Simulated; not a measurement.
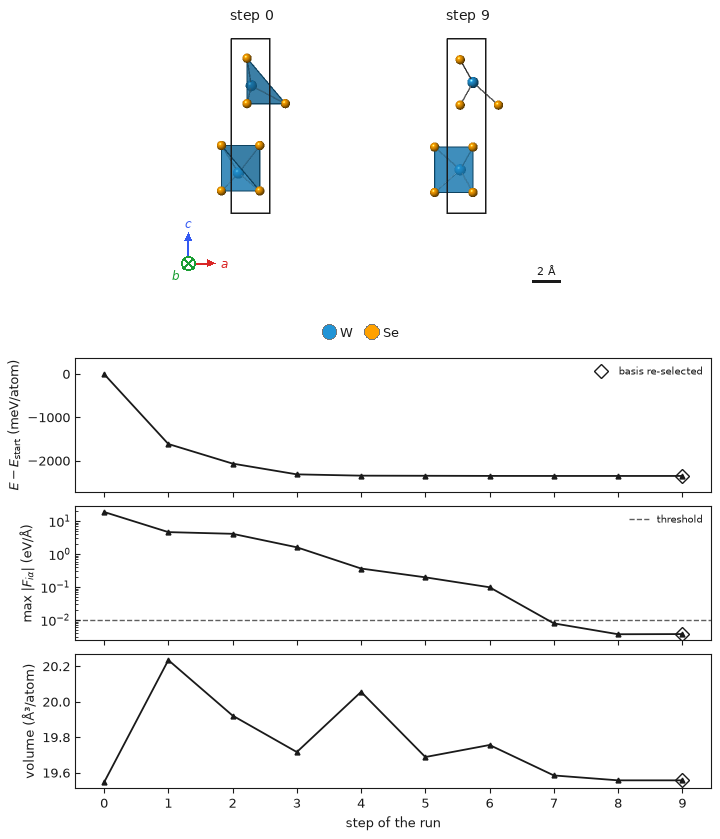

First and last geometry of a relaxation of solid WSe$_{2}$ (set up in P1), with the history of the run. Style: polyhedral. Shown: the cell of the calculation, along the b axis.

Case: all Se atoms moved 0.8 Å in one direction; relaxed back.

Method: DFT LDA, scalar-relativistic, plane waves, PAW. Settings: plane-wave cutoff 420 eV; k-point mesh 12 × 12 × 2; occupations gaussian; smearing width 0.05 eV; no spin polarisation; cell and atoms relaxed; force threshold 0.01 eV/Å; at most 80 steps.

Read the history and describe the run.

Answer. It converged. After 8 accepted moves (9 points after the start) the energy has fallen by 2349 meV per atom. The largest force component goes from 19 to 0.0038 eV/Å. Pressure: 43.80 GPa at the start and −0.03 GPa at the end. At 1 point the geometry stayed and the basis and grid were re-selected for the new cell (energy shift of less than 0.05 meV per atom at most each time). The largest moves relative to the cell, 0.53 Å, are those of W atoms. Largest moves by element: W 0.53 Å, Se 0.27 Å. Cell: a = b unchanged at 3.250 Å, c 12.823 → 12.829 Å (0.0 %). Volume +0.1 %. Among the contacts that change: Se–W 3.228 → 2.510 Å, Se–W 1.852 → 2.510 Å, Se–W 2.849 → 2.510 Å, Se–W 2.395 → 2.510 Å. New near contacts form, among them: Se–W (3.23 → 2.51 Å). Bond angles that change, for instance: Se–W–Se 164.1° → 136.1°, Se–W–Se 109.7° → 136.1°, Se–W–Se 102.7° → 83.2°. Within 0.06 Å the space group is Cc at the start and P6_3/mmc at the end; at a tighter tolerance it can be lower. Cost: 10 min on 2 threads of Arm Neoverse V1 (shared host), peak memory 0.95 GiB.

| step | E − E(0), meV/atom | largest force component, eV/Å | pressure, GPa | volume, Å³/atom | note |
| --- | --- | --- | --- | --- | --- |
| 0 | 0.00 | 19.1162 | 43.80 | 19.546 |  |
| 1 | -1612.55 | 4.6785 | 1.23 | 20.235 |  |
| 2 | -2064.53 | 4.1561 | -3.50 | 19.923 |  |
| 3 | -2312.63 | 1.6204 | -2.68 | 19.717 |  |
| 4 | -2342.58 | 0.3672 | -1.38 | 20.056 |  |
| 5 | -2345.47 | 0.1985 | 0.37 | 19.689 |  |
| 6 | -2348.56 | 0.0992 | 0.17 | 19.757 |  |
| 7 | -2349.24 | 0.0080 | -0.08 | 19.585 |  |
| 8 | -2349.27 | 0.0037 | -0.01 | 19.558 |  |
| 9 | -2349.27 | 0.0038 | -0.03 | 19.558 | same geometry, new basis |

Limits of the set-up: without a dispersion correction the spacing of layers or molecules that only dispersion holds together is unreliable.
